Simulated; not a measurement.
# Geometry relaxation of SnO (part 1 of 2)

System: SnO (slab, 8 atoms in the cell).
Method: DFT PBE+D3(BJ), scalar-relativistic, plane waves, PAW, PAW set soft_1, no spin polarisation.

The structure derives from a Materials Project entry. The input holds or restrains some coordinates.

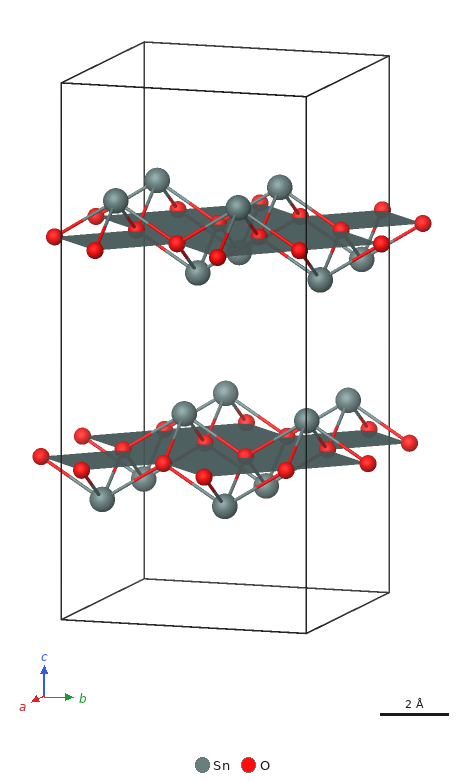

**Figure 1.** The starting structure (polyhedral view of the 2 × 2 repeat of the cell, with the vacuum cut short, seen slightly off an axis; polyhedra are completed across the faces of the cell). An atom can appear more than once, as a periodic image.

Input file
```yaml
crystal:
  lattice:
    - [3.8201629585, 0.0, 0.0]
    - [0.0, 3.8201629585, 0.0]
    - [0.0, 0.0, 22.2260830948]
  atoms:
    - { symbol: Sn, position: [0.75, 0.25, 0.2024648239] }
    - { symbol: O, position: [0.25, 0.25, 0.2555974731] }
    - { symbol: O, position: [0.75, 0.75, 0.2555982666] }
    - { symbol: Sn, position: [0.25, 0.75, 0.3087283388] }
    - { symbol: Sn, position: [0.4166666667, 0.9166666667, 0.504765131] }
    - { symbol: O, position: [0.9166666667, 0.9166666667, 0.5578975525] }
    - { symbol: O, position: [0.4166666667, 0.4166666667, 0.5578983435] }
    - { symbol: Sn, position: [0.9166666667, 0.4166666667, 0.6110265282] }
basis:
  ecutwfc: 420
kpoints:
  mp_grid: { grid: [7, 7, 1] }
hamiltonian:
  xc: pbe
  pseudopotentials: { kind: paw, paw: { folder: soft_1 } }
  dispersion: d3bj
scf:
  occupations: { method: gaussian, width: 0.05 }
output:
  forces: true
  eigenvalues: true
relax:
  adjacent_minimum: "off"
  f_tol: 0.003
  max_steps: 20
  constraints: [{ site: 0 }, { sites: [1, 2, 3, 4, 5, 6, 7], fix: xy }]
efield:
  axis: 3
  dipole_correction: true
  ramp_width: 0.04
```

Run as:
```bash
dft run input.yaml --threads 1 --pin off --max-ram 3072MiB --backend cpu --events-out ev --progress --plain --runs-dir out
```

Output
```
Warning: the atoms were moved onto the symmetric positions of the space group found under crystal.symmetry.tolerance 1.0e-5 (fractional; no operation is sought that the atoms, as they stand in a round, miss by more than twice it, and no atom is moved by as much as it), and the run uses the moved positions. Before a round's move an operation carried an atom to 1.76e-5 Å from where it should land, the largest such distance. Atom 1 (counting from 0) moved farthest, by 8.82e-6 Å; the longest move in fractions of the cell, of whichever atom, is 0.03 of the tolerance, in 1 round. To run the atoms as typed, lower crystal.symmetry.tolerance until the operations that they miss are no longer found, or set crystal.symmetry.detect: false (a key that needs symmetry detection or time reversal refuses this as the deck is read). The positions used, in the order of the run's atom list: position: [0.75, 0.25, 0.2024648239]; position: [0.25, 0.25, 0.25559786985]; position: [0.75, 0.75, 0.25559786985]; position: [0.25, 0.75, 0.3087283388]; position: [0.4166666667, 0.9166666667, 0.504765131]; position: [0.9166666667, 0.9166666667, 0.5578979479999999]; position: [0.4166666667, 0.4166666667, 0.5578979479999999]; position: [0.9166666667, 0.4166666667, 0.6110265282];
Engine: dft, aarch64-unknown-linux-gnu
Pseudopotentials: kind: paw
Pseudopotential: Sn, paw, valence charge 14, recommended cutoff 420 eV (normal), [file]
Pseudopotential: O, paw, valence charge 6, recommended cutoff 420 eV (normal), [file]
Functional definition: PBE
  parameter kappa = 0.804
  parameter beta = 0.06672455060314922
  exchange = pbe_x(kappa = kappa, mu = beta*pi^2/3)
  correlation = pbe_c(beta = beta)
Crystal: 8 atoms, lattice volume = 324.360 Å³
Basis set: ecut = 420 eV, 6355 PW (Γ), exchange–correlation on 54×54×300 points (8 copies of the dense FFT grid, shifted against one another)
Bands: 48, of which v1, the nominal top of the filled ones, is band 40 counted from 1 (39 counted from 0)
Symmetry: 2 space group operations
k-points: 16 of 49 (time reversal used)
Non-local potential: Sn, projectors of the file, l = 0: 2, l = 1: 2, l = 2: 2, l = 3: 1
Non-local potential: O, projectors of the file, l = 0: 2, l = 1: 2, l = 2: 1
PAW form: soft (Blöchl's): semilocal exchange-correlation on the pseudo side does not see the compensation charge
PAW one-centre angular grid: Sn, 590 points (default); XC on 64 Gauss nodes
PAW one-centre angular grid: O, 110 points (default); XC on 64 Gauss nodes
Initial density: superposition of atomic densities (neutral atoms: chi_scale 0, normalization atom)
Initial wavefunctions: pseudopotential atomic-orbital guess
Functional: x = pbe(κ = 0.804, μ = 0.2195149727645171), c = pbe(β = 0.06672455060314922)
SCF iter   1: F=—  HF=-26376.215048 eV  |F-HF|=—  |Δ(HF+E_count)|=         —  Δρ=9.27e-2  dr2=3.31e1  ethr=3.10e-3  p=0.000 e·Å  D=1.09e-8 V/Å  ΔV_dip=-0.00 eV  dr2_dipole=5.68e-8  V_vac-E_F(+/−)=5.70/5.70 eV  ⟨swp⟩=7.3  Hψ=2968  notcnv=0
efield: sawtooth ramp at fractional position 0.8867 (placed from the atoms, in the widest stretch of the axis that holds none; the zero of the levels goes with the place), width 0.0400; the density the first Hamiltonian is built on has a dipole p = 0.000 e·Å; the dipole correction subtracts the counter field D = 1.09e-8 V/Å, which shifts the + side's vacuum level by -0.00 eV against the − side's; the planar-averaged density in the ramp window peaks in size at 1.5e-6 e/Å³
preconditioner: auto → Resta (q_TF=auto, 2.161 Å⁻¹)  ε∞=2.0  [insulator: Δε(μ)=3.378 eV  Ē_g=18.177 eV  σ=0.050 eV  W_gap=1.00  n_scr=50 (ndim 8)  ℏωp=18.4 eV  f_vac=0.457  D(μ)=0.00/eV (n_scr^D=0)  ε∞_Penn≈2.0  vacuum switching on, ρ_ref=2.4e-2 e/Å³]
SCF iter   2: F=—  HF=-26370.109258 eV  |F-HF|=—  |Δ(HF+E_count)|=    6.11e0  Δρ=6.53e-2  dr2=1.03e1  ethr=3.10e-3  p=-0.000 e·Å  D=-6.84e-5 V/Å  ΔV_dip=0.00 eV  dr2_dipole=5.88e-8  V_vac-E_F(+/−)=3.16/3.16 eV  ⟨swp⟩=4.9  Hψ=2041  notcnv=0  defer=49
SCF iter   3: F=—  HF=-26368.177571 eV  |F-HF|=—  |Δ(HF+E_count)|=    1.93e0  Δρ=1.43e-2  dr2=6.19e-1  ethr=3.10e-3  p=-0.000 e·Å  D=-2.59e-5 V/Å  ΔV_dip=0.00 eV  dr2_dipole=5.04e-8  V_vac-E_F(+/−)=4.16/4.16 eV  ⟨swp⟩=3.0  Hψ=1373  notcnv=0  defer=49
SCF iter   4: F=—  HF=-26368.124244 eV  |F-HF|=—  |Δ(HF+E_count)|=   5.33e-2  Δρ=5.70e-3  dr2=1.80e-1  ethr=7.74e-4  p=-0.000 e·Å  D=-2.73e-4 V/Å  ΔV_dip=0.01 eV  dr2_dipole=1.16e-6  V_vac-E_F(+/−)=3.55/3.54 eV  ⟨swp⟩=3.0  Hψ=1208  notcnv=0  defer=49
SCF iter   5: F=—  HF=-26368.092718 eV  |F-HF|=—  |Δ(HF+E_count)|=   3.15e-2  Δρ=1.93e-3  dr2=1.97e-2  ethr=2.25e-4  p=0.000 e·Å  D=5.54e-5 V/Å  ΔV_dip=-0.00 eV  dr2_dipole=2.00e-7  V_vac-E_F(+/−)=3.82/3.82 eV  ⟨swp⟩=2.8  Hψ=1007  notcnv=0  defer=49
SCF iter   6: F=—  HF=-26368.089343 eV  |F-HF|=—  |Δ(HF+E_count)|=   3.38e-3  Δρ=3.65e-4  dr2=2.30e-3  ethr=2.47e-5  p=-0.000 e·Å  D=-1.81e-4 V/Å  ΔV_dip=0.00 eV  dr2_dipole=5.05e-7  V_vac-E_F(+/−)=3.82/3.82 eV  ⟨swp⟩=2.5  Hψ=1055  notcnv=0  defer=49
SCF iter   7: F=—  HF=-26368.089202 eV  |F-HF|=—  |Δ(HF+E_count)|=   1.41e-4  Δρ=3.40e-4  dr2=6.03e-4  ethr=2.87e-6  p=-0.000 e·Å  D=-4.69e-6 V/Å  ΔV_dip=0.00 eV  dr2_dipole=2.11e-8  V_vac-E_F(+/−)=3.88/3.88 eV  ⟨swp⟩=2.8  Hψ=1326  notcnv=0  defer=49
SCF iter   8: F=—  HF=-26368.089078 eV  |F-HF|=—  |Δ(HF+E_count)|=   1.24e-4  Δρ=6.67e-5  dr2=2.04e-5  ethr=7.53e-7  p=-0.000 e·Å  D=-7.31e-5 V/Å  ΔV_dip=0.00 eV  dr2_dipole=3.64e-8  V_vac-E_F(+/−)=3.87/3.86 eV  ⟨swp⟩=2.1  Hψ=1020  notcnv=0  defer=49
SCF iter   9: F=—  HF=-26368.088907 eV  |F-HF|=—  |Δ(HF+E_count)|=   1.71e-4  Δρ=2.99e-5  dr2=3.72e-6  ethr=2.55e-8  p=0.000 e·Å  D=1.59e-5 V/Å  ΔV_dip=-0.00 eV  dr2_dipole=6.89e-8  V_vac-E_F(+/−)=3.87/3.87 eV  ⟨swp⟩=2.2  Hψ=1137  notcnv=0  defer=49
iter 10 did not close the SCF: its close was put off until two iterations running show no level that it waits for move by more than its bar (scf_convergence_deferred on its scf_iter line)
SCF iter  10: F=-26368.088906 eV  HF=-26368.088906 eV  |F-HF|=1.29e-7  |Δ(HF+E_count)|=   6.21e-7  Δρ=7.38e-6  dr2=1.94e-7  ethr=2.81e-10  p=-0.000 e·Å  D=-4.23e-5 V/Å  ΔV_dip=0.00 eV  dr2_dipole=1.35e-9  V_vac-E_F(+/−)=3.87/3.87 eV  ⟨swp⟩=15.1  Hψ=4700  notcnv=0
iter 11 did not close the SCF: its close was put off until two iterations running show no level that it waits for move by more than its bar (scf_convergence_deferred on its scf_iter line)
SCF iter  11: F=-26368.088906 eV  HF=-26368.088906 eV  |F-HF|=1.72e-9  |Δ(HF+E_count)|=   1.23e-8  Δρ=1.38e-6  dr2=3.26e-9  ethr=2.42e-10  p=-0.000 e·Å  D=-3.91e-5 V/Å  ΔV_dip=0.00 eV  dr2_dipole=2.70e-10  V_vac-E_F(+/−)=3.87/3.87 eV  ⟨swp⟩=3.2  Hψ=2682  notcnv=0
SCF iter  12: F=-26368.088906 eV  HF=-26368.088906 eV  |F-HF|=1.41e-9  |Δ(HF+E_count)|=   2.82e-9  Δρ=4.86e-7  dr2=1.30e-9  ethr=4.07e-12  p=-0.000 e·Å  D=-2.99e-5 V/Å  ΔV_dip=0.00 eV  dr2_dipole=6.80e-10  V_vac-E_F(+/−)=3.87/3.87 eV  ⟨swp⟩=2.4  Hψ=2288  notcnv=0
SCF 1 converged in 12 iterations: F = -26368.088906 eV  dr2 = 1.30e-9
  greatest PAW one-centre occupation: 0.993 electrons in one spin orbital (limit 2), on the Sn atom at site 3 (counted from 0), in its partial waves of l = 2
relax step   1: F+E_penalty+E_count = -26368.08890605 eV  Δ(F+E_penalty+E_count) = +0.000e0 eV  max|allowed force component| = 1.882e-2 eV/Å  Δτ_max = 0.0000 Å  (12 SCF iters, dr2 threshold 2.25e-7 eV, accepted)
Initial density: handed on by an earlier stage of this run
Initial wavefunctions: those handed on with the density
iter 1 solved again at ethr=3.70e-5 eV; its pass at ethr=3.10e-3 eV (dr2=2.96e-2 eV) is discarded
SCF iter   1: F=—  HF=-26368.098825 eV  |F-HF|=—  |Δ(HF+E_count)|=         —  Δρ=2.87e-3  dr2=3.05e-2  ethr=3.70e-5  p=-0.000 e·Å  D=-2.98e-5 V/Å  ΔV_dip=0.00 eV  dr2_dipole=1.17e-4  V_vac-E_F(+/−)=3.88/3.88 eV  ⟨swp⟩=2.0  Hψ=2529  notcnv=0  defer=51
efield: sawtooth ramp at fractional position 0.8867 (handed on by an earlier solve), width 0.0400; the density the first Hamiltonian is built on has a dipole p = -0.000 e·Å; the dipole correction subtracts the counter field D = -2.98e-5 V/Å, which shifts the + side's vacuum level by +0.00 eV against the − side's; the planar-averaged density in the ramp window peaks in size at 4.7e-6 e/Å³
preconditioner: auto → Resta (q_TF=auto, 2.161 Å⁻¹)  ε∞=2.1  [insulator: Δε(μ)=2.554 eV  Ē_g=17.622 eV  σ=0.050 eV  W_gap=1.00  n_scr=50 (ndim 8)  ℏωp=18.4 eV  f_vac=0.495  D(μ)=0.00/eV (n_scr^D=0)  ε∞_Penn≈2.1  vacuum switching on, ρ_ref=2.3e-2 e/Å³]
SCF iter   2: F=—  HF=-26368.090710 eV  |F-HF|=—  |Δ(HF+E_count)|=   8.12e-3  Δρ=1.31e-3  dr2=4.94e-3  ethr=3.70e-5  p=0.004 e·Å  D=2.10e-3 V/Å  ΔV_dip=-0.05 eV  dr2_dipole=6.32e-5  V_vac-E_F(+/−)=3.83/3.87 eV  ⟨swp⟩=2.1  Hψ=1035  notcnv=0  defer=51
SCF iter   3: F=—  HF=-26368.090320 eV  |F-HF|=—  |Δ(HF+E_count)|=   3.89e-4  Δρ=6.26e-4  dr2=1.37e-3  ethr=6.17e-6  p=-0.005 e·Å  D=-3.00e-3 V/Å  ΔV_dip=0.07 eV  dr2_dipole=1.36e-4  V_vac-E_F(+/−)=3.93/3.86 eV  ⟨swp⟩=2.1  Hψ=1031  notcnv=0  defer=51
SCF iter   4: F=—  HF=-26368.090177 eV  |F-HF|=—  |Δ(HF+E_count)|=   1.43e-4  Δρ=2.37e-4  dr2=1.28e-4  ethr=1.71e-6  p=-0.000 e·Å  D=-2.55e-4 V/Å  ΔV_dip=0.01 eV  dr2_dipole=3.98e-7  V_vac-E_F(+/−)=3.87/3.86 eV  ⟨swp⟩=2.0  Hψ=1014  notcnv=0  defer=51
SCF iter   5: F=—  HF=-26368.090210 eV  |F-HF|=—  |Δ(HF+E_count)|=   3.28e-5  Δρ=1.22e-4  dr2=6.29e-5  ethr=1.60e-7  p=0.000 e·Å  D=9.82e-5 V/Å  ΔV_dip=-0.00 eV  dr2_dipole=3.77e-6  V_vac-E_F(+/−)=3.87/3.87 eV  ⟨swp⟩=2.8  Hψ=1082  notcnv=0  defer=51
SCF iter   6: F=—  HF=-26368.090231 eV  |F-HF|=—  |Δ(HF+E_count)|=   2.05e-5  Δρ=1.92e-5  dr2=1.30e-6  ethr=7.86e-8  p=-0.001 e·Å  D=-3.00e-4 V/Å  ΔV_dip=0.01 eV  dr2_dipole=7.72e-9  V_vac-E_F(+/−)=3.87/3.87 eV  ⟨swp⟩=2.0  Hψ=973  notcnv=0  defer=51
SCF iter   7: F=—  HF=-26368.090022 eV  |F-HF|=—  |Δ(HF+E_count)|=   2.08e-4  Δρ=8.43e-6  dr2=3.69e-7  ethr=1.63e-9  p=-0.000 e·Å  D=-2.09e-4 V/Å  ΔV_dip=0.00 eV  dr2_dipole=6.91e-8  V_vac-E_F(+/−)=3.87/3.87 eV  ⟨swp⟩=2.3  Hψ=1401  notcnv=0  defer=51
SCF iter   8: F=—  HF=-26368.090022 eV  |F-HF|=—  |Δ(HF+E_count)|=   2.67e-8  Δρ=3.65e-6  dr2=4.46e-8  ethr=4.61e-10  p=-0.000 e·Å  D=-2.68e-4 V/Å  ΔV_dip=0.01 eV  dr2_dipole=1.97e-9  V_vac-E_F(+/−)=3.87/3.87 eV  ⟨swp⟩=2.2  Hψ=1071  notcnv=0  defer=51
SCF iter   9: F=-26368.090022 eV  HF=-26368.090022 eV  |F-HF|=1.71e-9  |Δ(HF+E_count)|=   2.11e-9  Δρ=1.47e-6  dr2=7.37e-9  ethr=2.77e-11  p=-0.000 e·Å  D=-2.61e-4 V/Å  ΔV_dip=0.01 eV  dr2_dipole=3.15e-12  V_vac-E_F(+/−)=3.87/3.87 eV  ⟨swp⟩=13.9  Hψ=3761  notcnv=0
SCF 2 converged in 9 iterations: F = -26368.090022 eV  dr2 = 7.37e-9
  greatest PAW one-centre occupation: 0.993 electrons in one spin orbital (limit 2), on the Sn atom at site 7 (counted from 0), in its partial waves of l = 2
relax step   2: F+E_penalty+E_count = -26368.09002241 eV  Δ(F+E_penalty+E_count) = -1.116e-3 eV  max|allowed force component| = 2.442e-2 eV/Å  Δτ_max = 0.0602 Å  (9 SCF iters, dr2 threshold 2.21e-8 eV, accepted)
SCF iter   1: F=—  HF=-26368.112419 eV  |F-HF|=—  |Δ(HF+E_count)|=         —  Δρ=4.46e-3  dr2=7.34e-2  ethr=9.36e-4  p=-0.000 e·Å  D=-2.60e-4 V/Å  ΔV_dip=0.01 eV  dr2_dipole=1.97e-4  V_vac-E_F(+/−)=3.90/3.89 eV  ⟨swp⟩=3.9  Hψ=1781  notcnv=0  defer=48
efield: sawtooth ramp at fractional position 0.8867 (handed on by an earlier solve), width 0.0400; the density the first Hamiltonian is built on has a dipole p = -0.000 e·Å; the dipole correction subtracts the counter field D = -2.60e-4 V/Å, which shifts the + side's vacuum level by +0.01 eV against the − side's; the planar-averaged density in the ramp window peaks in size at 3.6e-6 e/Å³
preconditioner: auto → Resta (q_TF=auto, 2.161 Å⁻¹)  ε∞=2.1  [insulator: Δε(μ)=2.487 eV  Ē_g=17.626 eV  σ=0.050 eV  W_gap=1.00  n_scr=50 (ndim 8)  ℏωp=18.4 eV  f_vac=0.495  D(μ)=0.00/eV (n_scr^D=0)  ε∞_Penn≈2.1  vacuum switching on, ρ_ref=2.3e-2 e/Å³]
SCF iter   2: F=—  HF=-26368.092101 eV  |F-HF|=—  |Δ(HF+E_count)|=   2.03e-2  Δρ=2.04e-3  dr2=1.20e-2  ethr=9.17e-5  p=0.004 e·Å  D=2.09e-3 V/Å  ΔV_dip=-0.05 eV  dr2_dipole=5.14e-5  V_vac-E_F(+/−)=3.83/3.88 eV  ⟨swp⟩=2.0  Hψ=1229  notcnv=0  defer=51
SCF iter   3: F=—  HF=-26368.090852 eV  |F-HF|=—  |Δ(HF+E_count)|=   1.25e-3  Δρ=7.22e-4  dr2=1.78e-3  ethr=1.50e-5  p=-0.006 e·Å  D=-3.21e-3 V/Å  ΔV_dip=0.07 eV  dr2_dipole=1.65e-4  V_vac-E_F(+/−)=3.94/3.87 eV  ⟨swp⟩=2.0  Hψ=1075  notcnv=0  defer=51
SCF iter   4: F=—  HF=-26368.090815 eV  |F-HF|=—  |Δ(HF+E_count)|=   3.70e-5  Δρ=2.43e-4  dr2=2.17e-4  ethr=2.23e-6  p=0.001 e·Å  D=5.40e-4 V/Å  ΔV_dip=-0.01 eV  dr2_dipole=1.53e-5  V_vac-E_F(+/−)=3.86/3.87 eV  ⟨swp⟩=2.1  Hψ=1080  notcnv=0  defer=51
SCF iter   5: F=—  HF=-26368.090848 eV  |F-HF|=—  |Δ(HF+E_count)|=   3.33e-5  Δρ=1.25e-4  dr2=6.33e-5  ethr=2.71e-7  p=-0.000 e·Å  D=-1.27e-4 V/Å  ΔV_dip=0.00 eV  dr2_dipole=7.55e-7  V_vac-E_F(+/−)=3.87/3.87 eV  ⟨swp⟩=2.0  Hψ=988  notcnv=0  defer=51
SCF iter   6: F=—  HF=-26368.090882 eV  |F-HF|=—  |Δ(HF+E_count)|=   3.39e-5  Δρ=2.51e-5  dr2=2.39e-6  ethr=7.91e-8  p=-0.001 e·Å  D=-3.18e-4 V/Å  ΔV_dip=0.01 eV  dr2_dipole=1.50e-7  V_vac-E_F(+/−)=3.88/3.87 eV  ⟨swp⟩=2.0  Hψ=947  notcnv=0  defer=51
SCF iter   7: F=—  HF=-26368.090673 eV  |F-HF|=—  |Δ(HF+E_count)|=   2.09e-4  Δρ=1.05e-5  dr2=6.75e-7  ethr=2.99e-9  p=-0.000 e·Å  D=-1.19e-4 V/Å  ΔV_dip=0.00 eV  dr2_dipole=1.91e-7  V_vac-E_F(+/−)=3.88/3.87 eV  ⟨swp⟩=2.7  Hψ=1358  notcnv=0  defer=51
SCF iter   8: F=—  HF=-26368.090673 eV  |F-HF|=—  |Δ(HF+E_count)|=   4.67e-9  Δρ=4.62e-6  dr2=7.78e-8  ethr=8.44e-10  p=-0.000 e·Å  D=-2.15e-4 V/Å  ΔV_dip=0.00 eV  dr2_dipole=4.45e-10  V_vac-E_F(+/−)=3.88/3.87 eV  ⟨swp⟩=2.2  Hψ=1039  notcnv=0  defer=51
SCF iter   9: F=-26368.090673 eV  HF=-26368.090673 eV  |F-HF|=1.42e-9  |Δ(HF+E_count)|=   1.45e-8  Δρ=1.78e-6  dr2=1.09e-8  ethr=4.66e-11  p=-0.000 e·Å  D=-2.09e-4 V/Å  ΔV_dip=0.00 eV  dr2_dipole=7.90e-11  V_vac-E_F(+/−)=3.88/3.87 eV  ⟨swp⟩=13.9  Hψ=3788  notcnv=0
SCF 3 converged in 9 iterations: F = -26368.090673 eV  dr2 = 1.09e-8
relax step   3: F+E_penalty+E_count = -26368.09067297 eV  Δ(F+E_penalty+E_count) = -6.506e-4 eV  max|allowed force component| = 1.364e-2 eV/Å  Δτ_max = 0.0934 Å  (9 SCF iters, dr2 threshold 3.73e-8 eV, accepted)
```

The PBE+D3(BJ) relaxation behind this (8 atoms in its input) needed 1.7 min of wall time on one thread of Arm Neoverse V2, with a peak memory of 0.53 GiB. The host was shared, so the time is rough. The program was a development build.
